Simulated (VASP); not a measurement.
## Ge: optical-spectrum calculation (part 1 of 4)

Ge (Fd-3m, 2 atoms in the cell), computed with Kohn-Sham DFT of a periodic cell, PBEsol with rVV10, VASP PAW PBE potentials, hard (VASP 6.6.1).

The structure derives from an entry of the Crystallography Open Database.

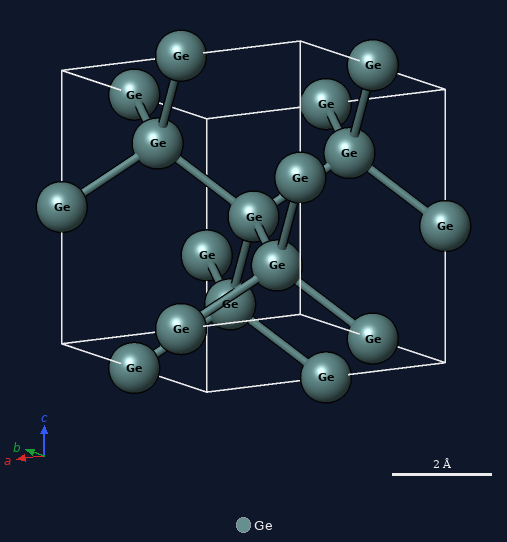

Figure 1. The structure (ball-and-stick view of the cell 4 times as large as that of the calculation, set on its symmetry axes, seen at an oblique angle).

**INCAR**
```
SYSTEM = Ge
  ALGO = Normal
  BPARAM = 20.0
  CPARAM = 0.0093
  CSHIFT = 0.1
  EDIFF = 1E-7
  ENCUT = 900
  GGA = PS
  ISIF = 2
  ISMEAR = 0
  IVDW_NL = 2
  LASPH = .TRUE.
  LCHARG = .FALSE.
  LNONCOLLINEAR = .TRUE.
  LOPTICS = .TRUE.
  LORBIT = 11
  LREAL = .FALSE.
  LUSE_VDW = .TRUE.
  LWAVE = .FALSE.
  MAGMOM = 0.289 0.289 0.289 0.289 0.289 0.289
  NBANDS = 76
  NEDOS = 2000
  NELM = 80
  PREC = Accurate
  SIGMA = 0.05
```

**KPOINTS**
```
k-points
0
G
  6 6 6
  0 0 0
```

**POSCAR**
```
Ge
1.0
    0.0000000000      2.8289100000      2.8289100000
    2.8289100000      0.0000000000      2.8289100000
    2.8289100000      2.8289100000      0.0000000000
Ge
2
Direct
    0.7500000000      0.7500000000      0.7500000000
    0.5000000000      0.5000000000      0.5000000000
```

Run on 1 thread of Intel Xeon (Sapphire Rapids), 360 GiB of memory available, shared host.

Launch command:
```bash
cat potpaw_PBE.64/Ge_h/POTCAR > POTCAR
mpirun -np 1 vasp_ncl > vasp.out
```

**OSZICAR**
```
N       E                     dE             d eps       ncg     rms          rms(c)
DAV:   1     0.447690963383E+03    0.44769E+03   -0.16477E+04  7656   0.177E+03
DAV:   2     0.836094993314E+02   -0.36408E+03   -0.31680E+03  6080   0.612E+02
DAV:   3    -0.372524172411E+01   -0.87335E+02   -0.85341E+02  6608   0.176E+02
DAV:   4    -0.927589275635E+01   -0.55507E+01   -0.55264E+01  7108   0.490E+01
DAV:   5    -0.937515570389E+01   -0.99263E-01   -0.99239E-01  6836   0.722E+00    0.592E+00
DAV:   6    -0.935861962948E+01    0.16536E-01   -0.55908E-02  8284   0.231E+00    0.274E+00
DAV:   7    -0.934441724264E+01    0.14202E-01   -0.17519E-02  7004   0.127E+00    0.117E+00
DAV:   8    -0.932801588609E+01    0.16401E-01   -0.12793E-02  7088   0.811E-01    0.206E-01
DAV:   9    -0.932844901386E+01   -0.43313E-03   -0.13982E-03  6880   0.247E-01    0.847E-02
DAV:  10    -0.932860180329E+01   -0.15279E-03   -0.10005E-04  6884   0.737E-02    0.429E-02
DAV:  11    -0.932865367379E+01   -0.51871E-04   -0.28405E-05  6708   0.321E-02    0.172E-02
DAV:  12    -0.932865907488E+01   -0.54011E-05   -0.40663E-06  7204   0.151E-02    0.534E-03
DAV:  13    -0.932865960821E+01   -0.53333E-06   -0.32660E-07  6616   0.333E-03    0.207E-03
DAV:  14    -0.932865985423E+01   -0.24602E-06   -0.11572E-07  6044   0.167E-03    0.925E-04
DAV:  15    -0.932865989952E+01   -0.45283E-07   -0.13252E-08  5260   0.666E-04
   1 F= -.93286599E+01 E0= -.93284388E+01  d E =-.442255E-03  mag=     0.0000     0.0000     0.0000
 imaginary and real dielectric function
```

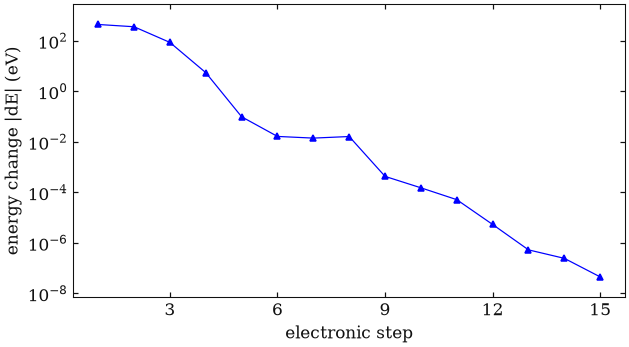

Figure 2. Convergence of the self-consistent field: energy change |dE| against the electronic step. It takes 15 electronic steps.

**Parts of OUTCAR**
```
SYSTEM = Ge
   BPARAM = 20.0
   EDIFF = 1E-7
   ENCUT = 900
   GGA = PS
   ISIF = 2
   ISMEAR = 0
   IVDW_NL = 2
   LASPH = .TRUE.
   LNONCOLLINEAR = .TRUE.
   LORBIT = 11
   LREAL = .FALSE.
   NELM = 80
   PREC = Accurate

 ion  position               nearest neighbor table
   1  0.750  0.750  0.750-
   2  0.500  0.500  0.500-

  LATTYP: Found a face centered cubic cell.
 ALAT       =     5.6578200000

  Lattice vectors:

 A1 = (   0.0000000000,   2.8289100000,   2.8289100000)
 A2 = (   2.8289100000,   0.0000000000,   2.8289100000)
 A3 = (   2.8289100000,   2.8289100000,   0.0000000000)

Analysis of symmetry for initial positions (statically):
=====================================================================
 Subroutine PRICEL returns:
 Original cell was already a primitive cell.

 Routine SETGRP: Setting up the symmetry group for a
 face centered cubic supercell.

 Subroutine GETGRP returns: Found 48 space group operations
 (whereof 24 operations were pure point group operations)
 out of a pool of 48 trial point group operations.

The static configuration has the point symmetry T_d .
 The point group associated with its full space group is O_h .

Analysis of symmetry for dynamics (positions and initial velocities):
=====================================================================
 Subroutine PRICEL returns:
 Original cell was already a primitive cell.

 Routine SETGRP: Setting up the symmetry group for a
 face centered cubic supercell.

 Subroutine GETGRP returns: Found 48 space group operations
 (whereof 24 operations were pure point group operations)
 out of a pool of 48 trial point group operations.

The dynamic configuration has the point symmetry T_d .
 The point group associated with its full space group is O_h .

Analysis of structural, dynamic, and magnetic symmetry:
=====================================================================
 Subroutine PRICEL returns:
 Original cell was already a primitive cell.

 Routine SETGRP: Setting up the symmetry group for a
 face centered cubic supercell.

 Subroutine GETGRP returns: Found  6 space group operations
 (whereof  3 operations were pure point group operations)
 out of a pool of 48 trial point group operations.

The overall configuration has the point symmetry C_3 .
 The point group associated with its full space group is S_6 .

 Subroutine INISYM returns: Found  6 space group operations
 (whereof  3 operations are pure point group operations),
 and found     1 'primitive' translations

----------------------------------------------------------------------------------------

                                     Primitive cell

  volume of cell :      45.2780

  direct lattice vectors                    reciprocal lattice vectors
     0.000000000  2.828910000  2.828910000    -0.176746521  0.176746521  0.176746521
     2.828910000  0.000000000  2.828910000     0.176746521 -0.176746521  0.176746521
     2.828910000  2.828910000  0.000000000     0.176746521  0.176746521 -0.176746521

  length of vectors
     4.000682889  4.000682889  4.000682889     0.306133954  0.306133954  0.306133954

  position of ions in fractional coordinates (direct lattice)
     0.750000000  0.750000000  0.750000000
     0.500000000  0.500000000  0.500000000

  ion indices of the primitive-cell ions
   primitive index   ion index
                 1           1
                 2           2

----------------------------------------------------------------------------------------

 KPOINTS: k-points

Automatic generation of k-mesh.
 Grid dimensions read from file:
 generate k-points for:    6    6    6

 Generating k-lattice:

  Cartesian coordinates                     Fractional coordinates (reciprocal lattice)
    -0.029457753  0.029457753  0.029457753     0.166666667  0.000000000  0.000000000
     0.029457753 -0.029457753  0.029457753     0.000000000  0.166666667  0.000000000
     0.029457753  0.029457753 -0.029457753     0.000000000  0.000000000  0.166666667

  Length of vectors
     0.051022326  0.051022326  0.051022326

  Shift w.r.t. Gamma in fractional coordinates (k-lattice)
     0.000000000  0.000000000  0.000000000

 Subroutine IBZKPT returns following result:
 ===========================================

 Found     40 irreducible k-points:

 Following reciprocal coordinates:
            Coordinates               Weight
  0.000000  0.000000  0.000000      1.000000
  0.166667  0.000000  0.000000      6.000000
  0.166667  0.166667  0.166667      2.000000
  0.333333  0.000000  0.000000      6.000000
  0.333333  0.333333  0.333333      2.000000
  0.500000  0.000000  0.000000      3.000000
  0.500000  0.500000  0.500000      1.000000
  0.166667  0.166667  0.000000      6.000000
  0.333333  0.166667  0.000000      6.000000
  0.166667  0.166667 -0.166667      6.000000
  0.333333  0.166667  0.333333      6.000000
  0.166667  0.333333  0.000000      6.000000
  0.500000  0.166667  0.000000      6.000000
  0.166667  0.166667 -0.333333      6.000000
  0.500000  0.333333  0.500000      6.000000
  0.166667  0.500000  0.000000      6.000000
 -0.333333  0.166667  0.000000      6.000000
  0.166667  0.166667  0.500000      6.000000
 -0.333333  0.500000 -0.333333      6.000000
  0.166667 -0.333333  0.000000      6.000000
 -0.166667  0.166667  0.000000      6.000000
  0.166667  0.166667  0.333333      6.000000
  0.333333  0.333333  0.000000      6.000000
  0.500000  0.333333  0.000000      6.000000
 [... further k-points ...]
   k-points           NKPTS =     40   k-points in BZ     NKDIM =     40   number of bands    NBANDS=     76
   number of dos      NEDOS =   2000   number of ions     NIONS =      2
   total plane-waves  NPLWV =  64000
   dimension x,y,z NGX =    40 NGY =   40 NGZ =   40
   dimension x,y,z NGXF=    80 NGYF=   80 NGZF=   80
   ions per type =               2
   NGX,Y,Z   is equivalent  to a cutoff of  16.62, 16.62, 16.62 a.u.
   NGXF,Y,Z  is equivalent  to a cutoff of  33.24, 33.24, 33.24 a.u.
 SYSTEM =  Ge
   PREC   = accura    normal or accurate (medium, high low for compatibility)
   ISTART =      0    job   : 0-new  1-cont  2-samecut
   ICHARG =      2    charge: 1-file 2-atom 10-const
   ISPIN  =      1    spin polarized calculation?
   LNONCOLLINEAR =      T non collinear calculations
   LSORBIT =      F    spin-orbit coupling
   LASPH  =      T    aspherical Exc in radial PAW
   ENCUT  =  900.0 eV  66.15 Ry    8.13 a.u.   9.79  9.79  9.79*2*pi/ulx,y,z
   NELM   =     80;   NELMIN=  2; NELMDL= -5     # of ELM steps
   EDIFF  = 0.1E-06   stopping-criterion for ELM
   LREAL  =      F    real-space projection
   EDIFFG = 0.1E-05   stopping-criterion for IOM
   NSW    =      0    number of steps for IOM
   IBRION =     -1    ionic relax: 0-MD 1-quasi-New 2-CG
   NFREE  =      0    steps in history (QN), initial steepest desc. (CG)
   ISIF   =      2    stress and relaxation
   ISYM   =      2    0-nonsym 1-usesym 2-fastsym
   POTIM  = 0.5000    time-step for ionic-motion
   TEBEG  =    0.0;   TEEND  =   0.0 temperature during run
   PSTRESS=    0.0 pullay stress
   NELECT =      28.0000    total number of electrons
   NUPDOWN=      -1.0000    fix difference up-down
   EMIN   =  10.00;   EMAX   =-10.00  energy-range for DOS
   EFERMI =   0.00;   METHOD = LEGACY
   ISMEAR =     0;   SIGMA  =   0.05  broadening in eV -4-tet -1-fermi 0-gaus
   EFERMI_NEDOS =   21; number of points for ismear=-14 and -15
   IALGO  =     38    algorithm
   IMIX   =      4    mixing-type and parameters
     AMIX     =   0.40;   BMIX     =  1.00
     AMIX_MAG =   1.60;   BMIX_MAG =  1.00
  volume/ion in A,a.u.               =      22.64       152.78
  Fermi-wavevector in a.u.,A,eV,Ry     =   1.394756  2.635708 26.468033  1.945346
  Thomas-Fermi vector in A             =   2.518275
   LORBIT       =     11    0 simple, 1 ext, 2 COOP (PROOUT), +10 PAW based schemes
   GGA     = PS    functional components
   LHFCALC =     F    Hartree Fock is set to
   AEXX    =    0.0000 exact exchange contribution
   IVDW_NL    =     2    kernel type
   BPARAM     =20.0000
   IVDW    =     0    specifies the selected vdW correction
   LEPSILON=     F    determine dielectric tensor
   LRPA    =     F    only Hartree local field effects (RPA)
 Gauss-broadening in eV      SIGMA  =   0.05
  energy-cutoff  :      900.00
  volume of cell :       45.28
 maximum number of plane-waves:      5596
   NGX = 19   NGY = 19   NGZ = 19

 number of electron      27.9999982 magnetization      -0.0000351     -0.0000351     -0.0000351

 number of electron      27.9999982 magnetization       0.0000130      0.0000130      0.0000130

 Free energy of the ion-electron system (eV)
  ---------------------------------------------------
  ext. energy  EPLUGINS =         0.00000000
  ---------------------------------------------------
  free energy    TOTEN  =        -9.32865990 eV

  energy without entropy =       -9.32821764  energy(sigma->0) =       -9.32843877

 E-fermi :   5.8098     XC(G=0): -10.0999     alpha+bet :-11.2846

 val. band max:        5.7902444720   @ k =   0.0000   0.0000   0.0000
 cond. band min:       5.8960607182   @ k =   0.5000   0.5000   0.5000
 fundamental gap:      0.1058162462
 Fermi energy:         5.8098000305

 k-point     1 :       0.0000    0.0000    0.0000
  band No.  band energies     occupation
      1     -18.9889      1.00000
      2     -18.9889      1.00000
      3     -18.9889      1.00000
      4     -18.9889      1.00000
      5     -18.9889      1.00000
      6     -18.9889      1.00000
      7     -18.9529      1.00000
      8     -18.9529      1.00000
      9     -18.9529      1.00000
     10     -18.9529      1.00000
     11     -18.7407      1.00000
     12     -18.7407      1.00000
     13     -18.7407      1.00000
     14     -18.7407      1.00000
     15     -18.7407      1.00000
     16     -18.7407      1.00000
     17     -18.7275      1.00000
     18     -18.7275      1.00000
     19     -18.7275      1.00000
     20     -18.7275      1.00000
     21      -7.0157      1.00000
     22      -7.0157      1.00000
     23       5.7746      0.84059
     24       5.7746      0.84058
     25       5.7902      0.71012
     26       5.7902      0.71010
     27       5.7902      0.71010
     28       5.7902      0.70993
     29       5.7902      0.70991
     30       5.7902      0.70991
     31       8.3091      0.00000
     32       8.3092      0.00000
     33       8.3092      0.00000
     34       8.3092      0.00000
     35       8.3092      0.00000
     36       8.3092      0.00000
     37      11.9599      0.00000
     38      11.9599      0.00000
     39      15.2114      0.00000
     40      15.2114      0.00000

 k-point     2 :       0.1667    0.0000    0.0000
  band No.  band energies     occupation
      1     -19.0009      1.00000
      2     -19.0009      1.00000
      3     -19.0009      1.00000
      4     -19.0009      1.00000
      5     -18.9846      1.00000
      6     -18.9846      1.00000
      7     -18.9354      1.00000
      8     -18.9354      1.00000
      9     -18.9354      1.00000
     10     -18.9354      1.00000
     11     -18.7580      1.00000
     12     -18.7580      1.00000
     13     -18.7580      1.00000
     14     -18.7580      1.00000
     15     -18.7458      1.00000
     16     -18.7458      1.00000
     17     -18.7132      1.00000
     18     -18.7132      1.00000
     19     -18.7132      1.00000
     20     -18.7132      1.00000
     21      -6.6781      1.00000
     22      -6.6781      1.00000
     23       2.6004      1.00000
     24       2.6004      1.00000
     25       5.2633      1.00000
     26       5.2633      1.00000
     27       5.2633      1.00000
     28       5.2633      1.00000
     29       6.6915      0.00000
     30       6.6915      0.00000
     31       9.0034      0.00000
     32       9.0034      0.00000
     33       9.0035      0.00000
     34       9.0035      0.00000
     35       9.8885      0.00000
     36       9.8885      0.00000
     37      13.4020      0.00000
     38      13.4020      0.00000
     39      14.0452      0.00000
     40      14.0452      0.00000

 k-point     3 :       0.1667    0.1667    0.1667
  band No.  band energies     occupation
      1     -19.0009      1.00000
      2     -19.0009      1.00000
      3     -19.0009      1.00000
      4     -19.0009      1.00000
      5     -18.9846      1.00000
      6     -18.9846      1.00000
      7     -18.9354      1.00000
      8     -18.9354      1.00000
      9     -18.9354      1.00000
     10     -18.9354      1.00000
     11     -18.7580      1.00000
     12     -18.7580      1.00000
     13     -18.7580      1.00000
     14     -18.7580      1.00000
     15     -18.7458      1.00000
     16     -18.7458      1.00000
     17     -18.7132      1.00000
     18     -18.7132      1.00000
     19     -18.7132      1.00000
     20     -18.7132      1.00000
     21      -6.6781      1.00000
     22      -6.6781      1.00000
     23       2.6004      1.00000
     24       2.6004      1.00000
     25       5.2633      1.00000
     26       5.2633      1.00000
     27       5.2633      1.00000
     28       5.2633      1.00000
     29       6.6915      0.00000
     30       6.6915      0.00000
     31       9.0034      0.00000
     32       9.0034      0.00000
     33       9.0035      0.00000
     34       9.0035      0.00000
     35       9.8885      0.00000
     36       9.8885      0.00000
     37      13.4020      0.00000
     38      13.4020      0.00000
     39      14.0452      0.00000
     40      14.0452      0.00000

 k-point     4 :       0.3333    0.0000    0.0000
  band No.  band energies     occupation
      1     -19.0111      1.00000
      2     -19.0111      1.00000
      3     -19.0111      1.00000
      4     -19.0111      1.00000
      5     -18.9757      1.00000
      6     -18.9757      1.00000
      7     -18.9162      1.00000
      8     -18.9162      1.00000
      9     -18.9162      1.00000
     10     -18.9162      1.00000
     11     -18.7724      1.00000
     12     -18.7724      1.00000
     13     -18.7724      1.00000
     14     -18.7724      1.00000
     15     -18.7562      1.00000
     16     -18.7562      1.00000
     17     -18.7027      1.00000
     18     -18.7027      1.00000
     19     -18.7027      1.00000
     20     -18.7027      1.00000
     21      -5.7409      1.00000
     22      -5.7408      1.00000
     23      -0.3294      1.00000
     24      -0.3293      1.00000
     25       4.6157      1.00000
     26       4.6157      1.00000
     27       4.6157      1.00000
     28       4.6157      1.00000
     29       6.1256      0.00000
     30       6.1256      0.00000
     31       9.5226      0.00000
     32       9.5226      0.00000
     33       9.5226      0.00000
     34       9.5226      0.00000
     35      12.7126      0.00000
     36      12.7126      0.00000
     37      13.4387      0.00000
     38      13.4388      0.00000
     39      14.6725      0.00000
     40      14.6725      0.00000

 k-point     5 :       0.3333    0.3333    0.3333
  band No.  band energies     occupation
      1     -19.0111      1.00000
      2     -19.0111      1.00000
      3     -19.0111      1.00000
      4     -19.0111      1.00000
      5     -18.9757      1.00000
      6     -18.9757      1.00000
      7     -18.9162      1.00000
      8     -18.9162      1.00000
      9     -18.9162      1.00000
     10     -18.9162      1.00000
     11     -18.7724      1.00000
     12     -18.7724      1.00000
     13     -18.7724      1.00000
     14     -18.7724      1.00000
     15     -18.7562      1.00000
     16     -18.7562      1.00000
     17     -18.7027      1.00000
     18     -18.7027      1.00000
     19     -18.7027      1.00000
     20     -18.7027      1.00000
     21      -5.7409      1.00000
     22      -5.7408      1.00000
     23      -0.3294      1.00000
     24      -0.3293      1.00000
     25       4.6157      1.00000
     26       4.6157      1.00000
     27       4.6157      1.00000
     28       4.6157      1.00000
     29       6.1256      0.00000
     30       6.1256      0.00000
     31       9.5226      0.00000
     32       9.5226      0.00000
     33       9.5226      0.00000
     34       9.5226      0.00000
     35      12.7126      0.00000
     36      12.7126      0.00000
     37      13.4387      0.00000
     38      13.4387      0.00000
     39      14.6725      0.00000
     40      14.6725      0.00000

 [... the levels of 18 k-points are left out ...]
```
